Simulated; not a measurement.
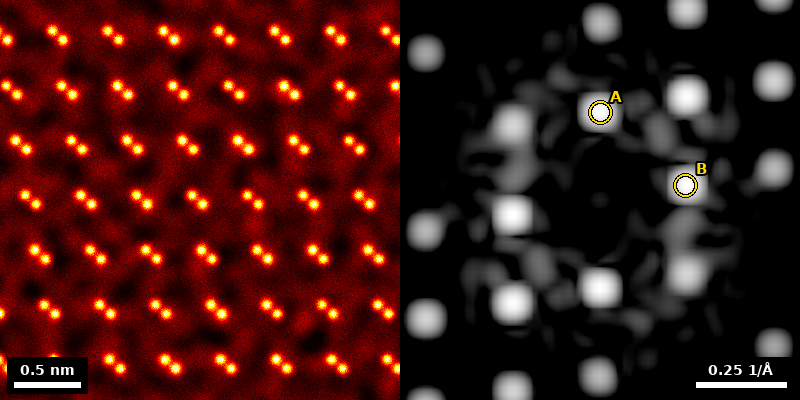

Z-contrast image of Cs (P6_3/mmc, No. 194) along [211]. Simulated incoherent Z contrast: every atom adds Z^1.6 spread by a probe of 0.65 Å full width; channelling and multiple scattering are left out. The probe carries 25 % of its weight in a tail 2.5 times as wide. Shot noise and the speckle of an amorphous layer were added. Model: coordinates from a relaxation with the program, DFT PBEsol, scalar-relativistic, plane waves, PAW.

The right panel is the modulus of the image's Fourier transform on a logarithmic scale.

a = 5.368 Å, b = 5.368 Å, c = 8.773 Å, α = 90.00°, β = 90.00°, γ = 120.00°

**Index the marked spots and give their plane spacings (the zone axis points at the viewer; indices equivalent by symmetry, or all signs reversed, are as good).**

A: (1 -1 -1), d = 4.11 Å; B: (0 -1 1), d = 4.11 Å. A and B enclose 80°, and every spot obeys the zone law hu + kv + lw = 0 for [211].

Cost: the PBEsol cell relaxation behind this (2 atoms in its input) needed 55 s on one thread (processor not recorded). The program was a development build.
